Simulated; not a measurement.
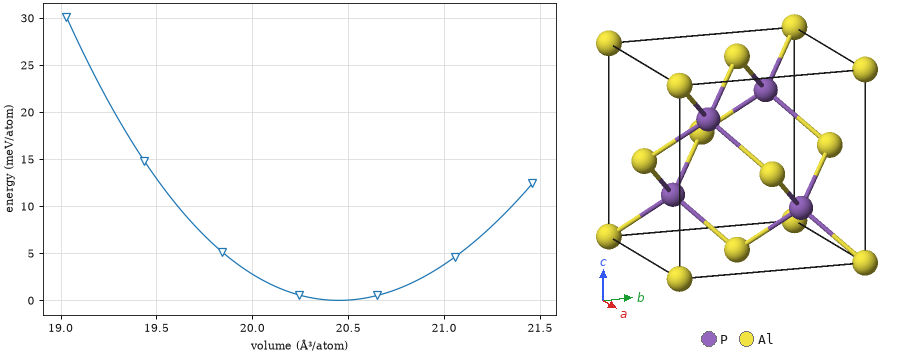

Plotted: energy against volume for AlP, space group F-43m (No. 216). The conventional cell is drawn beside the plot.

Cell as given: a = 3.854 Å, b = 3.854 Å, c = 3.854 Å, α = 60.00°, β = 60.00°, γ = 60.00°; 2 atoms.

Method: all-electron LAPW DFT, no spin polarisation; energies at scaled volumes of the given cell, shape and fractions fixed, counted from the fit's minimum, third-order Birch-Murnaghan fit. Level: PBEsol.

k mesh 8×8×8; occupations Fermi–Dirac; smearing width 0.05 eV; potentials all electron LAPW, scalar relativistic; program settings basis error eV/atom 0.0005.

This calculation gives: equilibrium volume 20.45 Å³/atom and bulk modulus 86.6 GPa.

Now Al is replaced by In on all its sites, which gives InP in the same structure. Predict the effect.

The equilibrium volume rises from 20.45 to 25.39 Å³/atom (+24 %) and the bulk modulus falls from 86.6 to 66.7 GPa (−23 %).

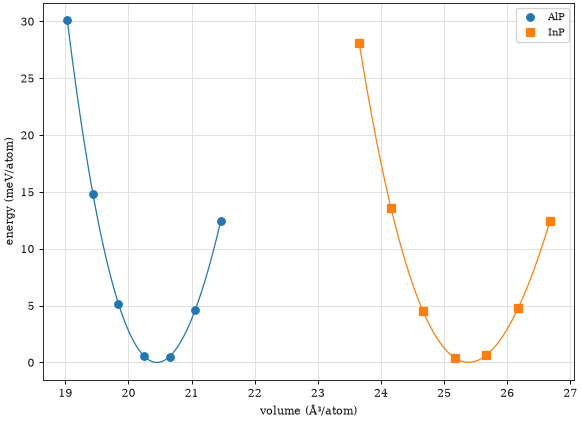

The two results together.

V0 and the bulk modulus come from third-order Birch–Murnaghan fits.

Timing: of two timed runs behind this (PBEsol equation of state; inputs of 2 atoms), the shorter took 34 s of wall time and the longer 3.4 min, on one thread of Intel Xeon Platinum 8375C (Ice Lake) or Intel Xeon at 2.5 GHz (Skylake/Cascade Lake). The hosts were shared, so the times are rough. The program was a development build.
